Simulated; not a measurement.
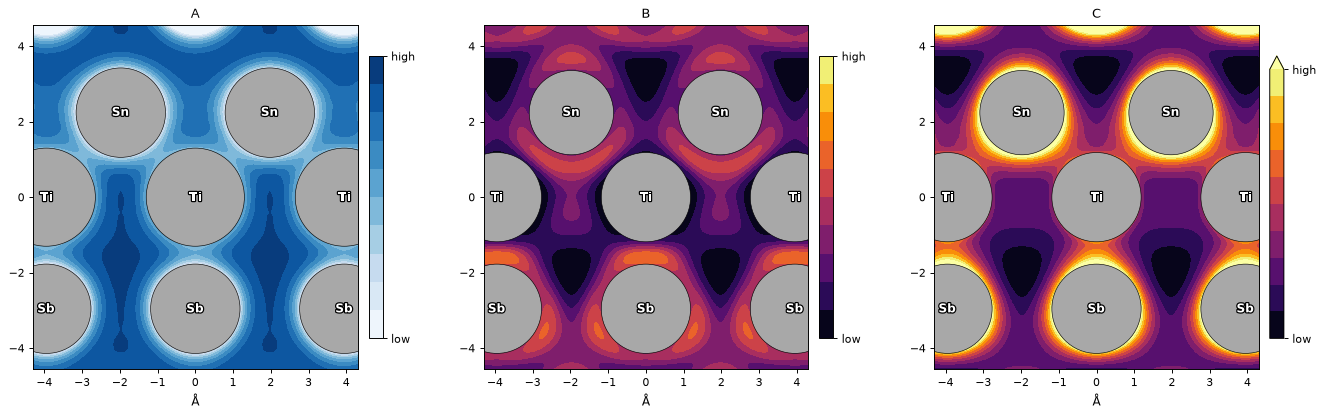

TiSnSb: 3 fields on the (100) plane of the conventional cell, with unlabelled colour scales. Grey discs cover the atomic cores.

Space group P4/nmm; computed without spin polarisation.

Method: DFT r2SCAN, scalar-relativistic, plane waves, PAW.

Q: Which field does each panel show? The fields are: electron localisation function, electrostatic potential energy of an electron and valence pseudo-density.

A: Panel A: electrostatic potential energy of an electron (low next to the atoms, rising into the space between them). Panel B: electron localisation function. Panel C: valence pseudo-density. From the grid: Ti–Sb (2.96 Å): the density is about 0.27 e/Å³ at the midpoint, with its minimum of 0.24 e/Å³ about 1.3 Å from Ti; the ELF peaks at about 0.70 between the atoms. Ti–Sn (2.99 Å): ρ is about 0.23 e/Å³ halfway; the ELF reaches about 0.50 near the midpoint.

Timing: the r2SCAN cell relaxation behind this (6 atoms in its input) took 3.7 min (wall time) on one thread of Arm Neoverse V2, with a peak memory of 0.89 GiB. The host was shared, so the time is rough. The program was a development build.
